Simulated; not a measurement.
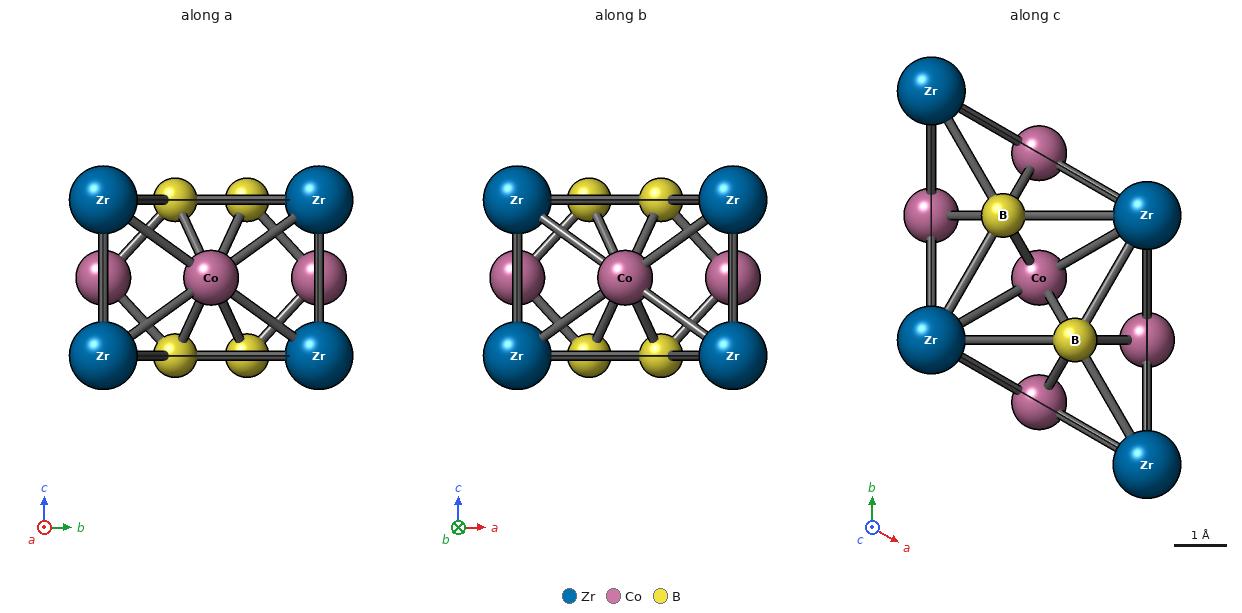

The crystal in a ball-and-stick representation, seen along the a axis, along the b axis and along the c axis. The frame is the conventional unit cell; atoms at its boundary are shown with their periodic copies.

The lattice constants are a = 4.863 Å, b = 4.863 Å, c = 3.043 Å, α = 90.00°, β = 90.00°, γ = 120.00°.

The composition is ZrCo$_{3}$B$_{2}$.

Question: Which of the 230 space groups is it?

Answer: P6/mmm (No. 191), with Zr on 1a, Co on 3g and B on 2c.

Question: Which textbook structure type do you recognise?

Answer: CeCo₃B₂ type.

Question: Does the bonding give isolated units, chains, sheets or a framework?

Answer: The bonds build a three-dimensional framework.

Provenance: a structure as deposited in the Crystallography Open Database. It was the input of a calculation with the program.

Timing: the run behind this (6 atoms in its input) took 6.2 s of wall time on 2 threads (processor not recorded). The program was a development build.
